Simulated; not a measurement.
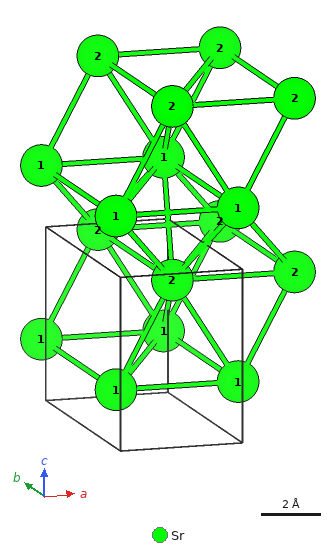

This is a symmetric starting cell of Sr (made from another compound by putting Sr in place of Ca). Style: ball-and-stick. Shown: the cell of the calculation, reduced to other axes, repeated 2 × 2 × 2 with one cell outlined, from a free direction. Lengths and directions refer to the drawn axes.

These are results of an electronic-structure code, DFT PBE, scalar-relativistic, plane waves, PAW, not measurements. Settings: plane-wave cutoff 420 eV; k-point mesh 12 × 12 × 6; occupations gaussian; smearing width 0.1 eV; no spin polarisation.

Change: All lengths are scaled by −3.2 % (volume −9.2 %), the atoms keeping their fractional coordinates. No relaxation follows. The starting cell wasn't computed here and needn't be at equilibrium, so the pressure needn't be due to the change alone.

### Predict the response.

The pressure is 2.1 GPa (not all of it need come from the change, since the unchanged cell can be under pressure at this level too). The principal stresses (compression positive) are 2.3 GPa along [1 2 0] and 2.0 GPa across it. The largest forces, 0.013 eV/Å, act on Sr1 and Sr2. Near-neighbour distances before and after: Sr–Sr 4.200 → 4.066 to 4.070 Å, Sr–Sr 4.236 → 4.103 Å, Sr–Sr 4.181 → 4.049 Å. The space group stays Cmcm (No. 63).

The changed structure in the same view:

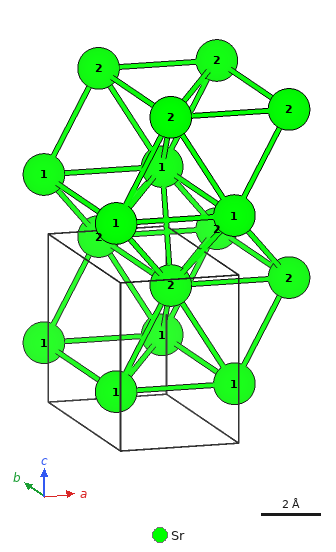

Timing: the PBE single point behind this (2 atoms in its input) needed 18 s of wall time on one thread (processor not recorded). The program was a development build.
